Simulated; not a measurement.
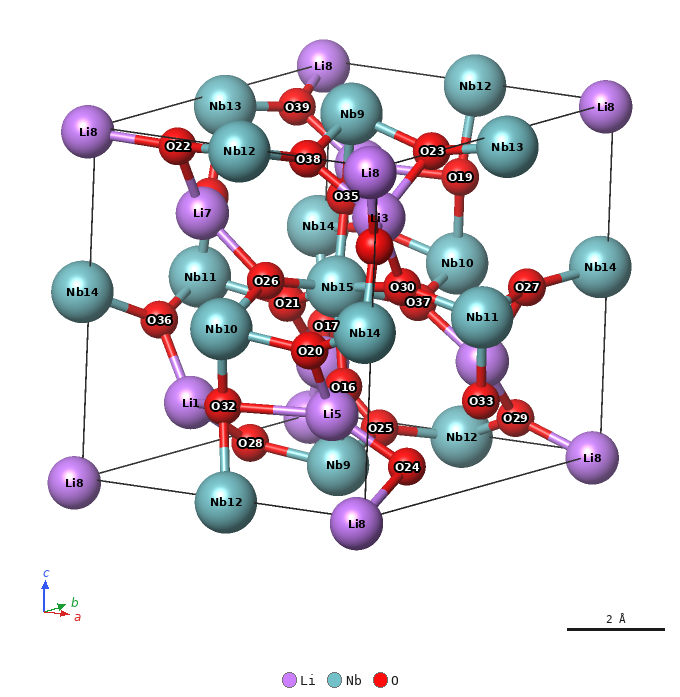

**Figure 1.** The structure (ball-and-stick view of the cell of the calculation, seen at an oblique angle; atoms are numbered from 1 in the order of the input). An atom can appear more than once, as a periodic image.

**Li8Nb7O24: one change and its effect**

System: Li8Nb7O24 (defect cell, 39 atoms in the cell, total charge −2).
Method of run A: DFT PBE, scalar-relativistic, plane waves, PAW, spin-polarised.

The structure derives from an entry of the Crystallography Open Database. Text and figures count atoms from 1; the logs count them from 0 in places.

Input file, run A:
```yaml
crystal:
  lattice:
    - [-5.1378, -2.96631, 4.499567]
    - [5.1378, -2.96631, 4.499567]
    - [0.0, 5.93262, 4.499567]
  atoms:
    - { symbol: Li, position: [0.2085046232, 0.1993291777, 0.201866671] }
    - { symbol: Li, position: [0.7688988119, 0.7611357924, 0.2788088497] }
    - { symbol: Li, position: [0.7711391878, 0.2909988349, 0.7770016649] }
    - { symbol: Li, position: [0.2983471327, 0.7826503267, 0.7784207314] }
    - { symbol: Li, position: [0.702315354, 0.2061583548, 0.2240871972] }
    - { symbol: Li, position: [0.2398952088, 0.7201687417, 0.2218002279] }
    - { symbol: Li, position: [0.2174130456, 0.2074681483, 0.7406192445] }
    - { symbol: Li, position: [0.9827307194, 0.9880755103, 0.9865142093] }
    - { symbol: Nb, position: [0.5019368048, 0.4843687863, 0.0049905678] }
    - { symbol: Nb, position: [0.4856645507, -0.018395369, 0.4842402588] }
    - { symbol: Nb, position: [-0.0115599807, 0.4859642423, 0.4813863823] }
    - { symbol: Nb, position: [0.5269502101, -0.0208905151, -0.0043001928] }
    - { symbol: Nb, position: [0.0199860753, 0.527579993, -0.0368312991] }
    - { symbol: Nb, position: [-0.0322878927, 0.0096662516, 0.5246087315] }
    - { symbol: Nb, position: [0.4762674092, 0.4820417215, 0.5098321859] }
    - { symbol: O, position: [0.5562982508, 0.4281140062, 0.2449475407] }
    - { symbol: O, position: [0.0861021244, 0.9170027976, 0.272675818], spin: 0.5 }
    - { symbol: O, position: [0.0609113209, 0.4268793814, 0.7288272955] }
    - { symbol: O, position: [0.5299690671, 0.9263732176, 0.7457532199] }
    - { symbol: O, position: [0.7324474414, 0.063087672, 0.4364167876] }
    - { symbol: O, position: [0.2425594633, 0.555453957, 0.4231492002] }
    - { symbol: O, position: [0.2417695174, 0.0599810341, 0.961716655], spin: 0.5 }
    - { symbol: O, position: [0.7547392174, 0.5264174409, 0.9202358396] }
    - { symbol: O, position: [0.9027383157, 0.2920329929, 0.0827324431], spin: 0.5 }
    - { symbol: O, position: [0.4361270043, 0.7364052602, 0.0542812931] }
    - { symbol: O, position: [0.4205563534, 0.2427277544, 0.5654637011] }
    - { symbol: O, position: [0.9253805086, 0.7498635359, 0.5102510245] }
    - { symbol: O, position: [0.2435797289, 0.4186400189, 0.0500598334] }
    - { symbol: O, position: [0.7501501535, 0.9353674544, 0.0827932776], spin: 0.5 }
    - { symbol: O, position: [0.7450094312, 0.4342857586, 0.5492103211] }
    - { symbol: O, position: [0.2309845021, 0.9370774079, 0.5625532227] }
    - { symbol: O, position: [0.4327308716, 0.0663111403, 0.2428840676] }
    - { symbol: O, position: [0.9358978812, 0.5581583736, 0.2243969265] }
    - { symbol: O, position: [0.9312426681, 0.0825213733, 0.7519612392], spin: 0.5 }
    - { symbol: O, position: [0.4309767823, 0.5584962451, 0.7473896841] }
    - { symbol: O, position: [0.052462311, 0.2404231408, 0.412227568] }
    - { symbol: O, position: [0.5477042306, 0.7445164218, 0.4250704981] }
    - { symbol: O, position: [0.5575167494, 0.2358535343, 0.9299156261] }
    - { symbol: O, position: [0.0836017987, 0.7578490747, 0.9254457732], spin: 0.5 }
magnetization:
  spin_polarized: true
total_charge: -2
basis:
  ecutwfc: 420
  fft_grid_basis: typed
kpoints:
  mp_grid: { grid: [3, 3, 3] }
hamiltonian:
  xc: pbe
  pseudopotentials: { kind: paw }
scf:
  occupations: { method: gaussian, width: 0.05 }
output:
  forces: true
  stress: false
  eigenvalues: true
  bader: true
  write_density: true
  volumetric_format: npy
  populations: true
```

Launched with:
```bash
dft run input.yaml --threads 4 --pin off --max-ram 10240MiB --backend cpu --events-out ev --progress --plain --runs-dir out
```

Hardware: 4 threads of AMD EPYC (Zen 3), 32 GiB of memory available, shared host.

Output, shortened to warnings, some set-up lines, iterations and results (run A):
```
Basis set: ecut = 420 eV, 8037 PW (Γ), exchange–correlation on 100×100×100 points (8 copies of the dense FFT grid, shifted against one another)
Symmetry: 1 space group operations
k-points: 14 of 27 (time reversal used)
Initial density: superposition of atomic densities (chi_scale 0.1, normalization cell, long waves kept (reshape's long-wave potential 0.19 eV rms))
[...]
SCF iter   1: F=—  HF=-47129.622891 eV  |F-HF|=—  |Δ(HF+E_count)|=         —  Δρ=4.95e-2 (↑4.38e-2 ↓4.95e-2)  dr2=3.26e1  dr2_m=1.18e0  M=3.000 μB ∫|m|=3.169 μB  β_m=0.30  …
SCF iter   2: F=—  HF=-47127.792494 eV  |F-HF|=—  |Δ(HF+E_count)|=    1.83e0  Δρ=3.20e-2 (↑2.53e-2 ↓3.20e-2)  dr2=1.03e1  dr2_m=7.65e-1  M=3.000 μB ∫|m|=3.171 μB  β_m=0.46  …
SCF iter   3: F=—  HF=-47132.075886 eV  |F-HF|=—  |Δ(HF+E_count)|=    4.28e0  Δρ=1.65e-2 (↑1.25e-2 ↓1.65e-2)  dr2=3.28e0  dr2_m=1.85e-1  M=3.000 μB ∫|m|=3.188 μB  β_m=0.73  …
SCF iter   4: F=—  HF=-47133.071884 eV  |F-HF|=—  |Δ(HF+E_count)|=   9.96e-1  Δρ=5.08e-3 (↑4.59e-3 ↓5.08e-3)  dr2=1.01e0  dr2_m=1.40e-2  M=3.000 μB ∫|m|=3.232 μB  β_m=0.86  …
SCF iter   5: F=—  HF=-47133.110767 eV  |F-HF|=—  |Δ(HF+E_count)|=   3.89e-2  Δρ=8.08e-3 (↑3.82e-3 ↓8.08e-3)  dr2=4.62e-1  dr2_m=5.67e-2  M=3.000 μB ∫|m|=3.256 μB  β_m=0.86  …
[... 13 lines ...]
SCF iter  19: F=—  HF=-47133.081506 eV  |F-HF|=—  |Δ(HF+E_count)|=   2.03e-7  Δρ=6.44e-6 (↑5.14e-6 ↓6.44e-6)  dr2=5.12e-7  dr2_m=2.03e-8  M=3.000 μB ∫|m|=3.237 μB  β_m=0.98  …
SCF iter  20: F=—  HF=-47133.081506 eV  |F-HF|=—  |Δ(HF+E_count)|=   2.63e-8  Δρ=3.93e-6 (↑2.06e-6 ↓3.93e-6)  dr2=1.03e-7  dr2_m=1.61e-8  M=3.000 μB ∫|m|=3.237 μB  β_m=0.99  …
SCF iter  21: F=—  HF=-47133.081506 eV  |F-HF|=—  |Δ(HF+E_count)|=   2.00e-8  Δρ=2.55e-6 (↑1.49e-6 ↓2.55e-6)  dr2=5.56e-8  dr2_m=7.60e-9  M=3.000 μB ∫|m|=3.237 μB  β_m=0.99  …
SCF iter  22: F=-47133.081506 eV  HF=-47133.081506 eV  |F-HF|=3.61e-8  |Δ(HF+E_count)|=   1.10e-9  Δρ=2.62e-6 (↑1.29e-6 ↓2.62e-6)  dr2=4.87e-8  dr2_m=4.53e-9  M=3.000 μB …
SCF 1 converged in 22 iterations: F = -47133.081506 eV  dr2 = 4.87e-8
SCF converged after 22 iterations
Magnetization: 3.0000 μB (132.0000 up, 129.0000 down)
Absolute magnetization: 3.2385 μB (∫|ρ↑−ρ↓|, with the PAW one-centre terms)
Spin contamination: 0.0192 ħ² per cell (⟨S²⟩ above its minimum at these occupations)
Per-site moments (μB) at R_I (Å): [(-0.00030136202288223664, 0.7959851030130546), (0.0001714130769651279, 0.7885132627479731), (-0.00023835257705806057, 0.7929476379961351), (-0.00015499346553389125, 0.7860240618430397), (-0.0010000792979308812, 0.7755549261235825), (-0.000615360865942653, …
Free energy (F): -47133.081506 eV
Harris-Foulkes:  -47133.081506 eV  (|F-HF|=3.61e-8)
Internal energy: -47133.066179 eV  (E = F + TS)
E sigma→0 (E₀):  -47133.073842 eV
Entropy (-TS):   -0.015327 eV (-0.393 meV/atom)
Fermi energy:    7.848035 eV
--- Per-component energies (eV) ---
  E_band       = -2013.859351
  E_kinetic    = 7193.707489
  E_local      = -16719.004331  (includes V_loc(G=0)·N_el)
  E_nonlocal   = 1696.382461
  E_hartree    = 5707.510530
  E_xc         = -3114.502050
  E_vxc        = -3897.564883  (∫ρ·V_xc dr)
  E_paw        = -25468.430193  (= ΣΔE_a)
  E_vpaw       = -1702.459925  (= ΣTr[D̂ρ^β])
  E_aug_tail   = 0.058866  (compensation charges beyond the density's cutoff)
[...]
```

The input of run B differs as follows (lines with − go, lines with + come):
```diff
-total_charge: -2
```

How does run B compare with run A?

The total energies belong to different systems, so their difference says nothing on which is more stable or more accurate. A gap of 0.37 eV opens on the mesh, where run A has none. The net moment of the cell goes from 3.00 to 5.00 μB. The largest force goes from 2.111 to 0.072 eV/Å. A charged cell is computed with a uniform neutralising background, so its energy and pressure depend on the cell and aren't those of a real crystal. The SCF takes 16 iterations against 22.

Output, shortened to warnings, some set-up lines, iterations and results (run B):
```
Basis set: ecut = 420 eV, 8037 PW (Γ), exchange–correlation on 100×100×100 points (8 copies of the dense FFT grid, shifted against one another)
Symmetry: 1 space group operations
k-points: 14 of 27 (time reversal used)
Initial density: superposition of atomic densities (chi_scale 0.1, normalization cell, long waves kept (reshape's long-wave potential 0.19 eV rms))
[...]
SCF iter   1: F=—  HF=-47149.511614 eV  |F-HF|=—  |Δ(HF+E_count)|=         —  Δρ=6.26e-2 (↑4.91e-2 ↓6.26e-2)  dr2=4.24e1  dr2_m=2.73e0  M=5.000 μB ∫|m|=5.114 μB  β_m=0.30  …
SCF iter   2: F=—  HF=-47143.433478 eV  |F-HF|=—  |Δ(HF+E_count)|=    6.08e0  Δρ=3.69e-2 (↑2.68e-2 ↓3.69e-2)  dr2=9.05e0  dr2_m=1.56e0  M=5.000 μB ∫|m|=5.124 μB  β_m=0.41  …
SCF iter   3: F=—  HF=-47145.966728 eV  |F-HF|=—  |Δ(HF+E_count)|=    2.53e0  Δρ=1.91e-2 (↑1.54e-2 ↓1.91e-2)  dr2=2.21e0  dr2_m=3.91e-1  M=5.000 μB ∫|m|=5.171 μB  β_m=0.64  …
SCF iter   4: F=—  HF=-47148.162364 eV  |F-HF|=—  |Δ(HF+E_count)|=    2.20e0  Δρ=1.01e-2 (↑5.40e-3 ↓1.01e-2)  dr2=1.02e0  dr2_m=7.58e-2  M=5.000 μB ∫|m|=5.293 μB  β_m=0.66  …
SCF iter   5: F=—  HF=-47148.075405 eV  |F-HF|=—  |Δ(HF+E_count)|=   8.70e-2  Δρ=5.71e-3 (↑4.66e-3 ↓5.71e-3)  dr2=3.93e-1  dr2_m=1.11e-2  M=5.000 μB ∫|m|=5.349 μB  β_m=0.62  …
[... 7 lines ...]
SCF iter  13: F=—  HF=-47148.053337 eV  |F-HF|=—  |Δ(HF+E_count)|=   1.39e-6  Δρ=1.62e-5 (↑1.50e-5 ↓1.62e-5)  dr2=3.80e-6  dr2_m=1.59e-7  M=5.000 μB ∫|m|=5.392 μB  β_m=0.82  …
SCF iter  14: F=—  HF=-47148.053338 eV  |F-HF|=—  |Δ(HF+E_count)|=   1.56e-6  Δρ=5.71e-6 (↑4.50e-6 ↓5.71e-6)  dr2=4.29e-7  dr2_m=1.96e-8  M=5.000 μB ∫|m|=5.391 μB  β_m=0.90  …
SCF iter  15: F=—  HF=-47148.053339 eV  |F-HF|=—  |Δ(HF+E_count)|=   3.54e-7  Δρ=6.14e-6 (↑4.74e-6 ↓6.14e-6)  dr2=4.65e-7  dr2_m=8.94e-9  M=5.000 μB ∫|m|=5.391 μB  β_m=0.76  …
SCF iter  16: F=-47148.053339 eV  HF=-47148.053339 eV  |F-HF|=9.99e-9  |Δ(HF+E_count)|=   3.54e-8  Δρ=2.19e-6 (↑1.29e-6 ↓2.19e-6)  dr2=4.80e-8  dr2_m=2.78e-9  M=5.000 μB …
SCF 1 converged in 16 iterations: F = -47148.053339 eV  dr2 = 4.80e-8
SCF converged after 16 iterations
Magnetization: 5.0000 μB (132.0000 up, 127.0000 down)
Absolute magnetization: 5.3936 μB (∫|ρ↑−ρ↓|, with the PAW one-centre terms)
Spin contamination: 0.0267 ħ² per cell (⟨S²⟩ above its minimum at these occupations)
Per-site moments (μB) at R_I (Å): [(0.00014438767868859496, 0.7959851030130546), (0.000377341414986366, 0.7885132627479731), (-0.00010297771876425809, 0.7929476379961351), (0.000327803801578967, 0.7860240618430397), (-0.0010348731322234353, 0.7755549261235825), (-0.0008397704754742878, …
Free energy (F): -47148.053339 eV
Harris-Foulkes:  -47148.053339 eV  (|F-HF|=9.99e-9)
Internal energy: -47148.053339 eV  (E = F + TS)
E sigma→0 (E₀):  -47148.053339 eV
Fermi energy:    6.976426 eV
--- Per-component energies (eV) ---
  E_band       = -2042.402061
  E_kinetic    = 7152.074271
  E_local      = -16693.207447  (includes V_loc(G=0)·N_el)
  E_nonlocal   = 1691.950192
  E_hartree    = 5686.208280
  E_xc         = -3092.933808
  E_vxc        = -3869.103066  (∫ρ·V_xc dr)
  E_paw        = -25463.414342  (= ΣΔE_a)
  E_vpaw       = -1696.593364  (= ΣTr[D̂ρ^β])
  E_aug_tail   = 0.058466  (compensation charges beyond the density's cutoff)
  E_ewald      = -16428.788952
  E_smearing   = -0.000000  (= −TS)
[...]
```

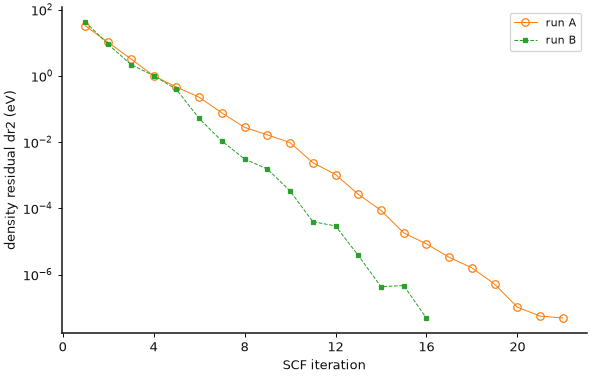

**Figure 2.** Convergence of the two runs: density residual dr2 against the SCF iteration. Run A takes 22 iterations in all, and run B takes 16.

The two runs side by side:

```tsv
quantity	run A	run B
outcome	converged	converged
free energy per atom (eV)	−1208.5406	−1208.9244
gap on the mesh (eV)	0.00	0.37
net moment of the cell (μB)	3.00	5.00
absolute moment of the cell (μB)	3.24	5.39
largest force (eV/Å)	2.111	0.072
SCF iterations	22	16
irreducible k-points	14	14
plane waves at Γ	8037	8037
wall time (shared host)	4.4 min	3.8 min
```

For run A: The cell is charged and computed with a neutralising background, so its energy and pressure depend on the cell and aren't those of a real crystal.
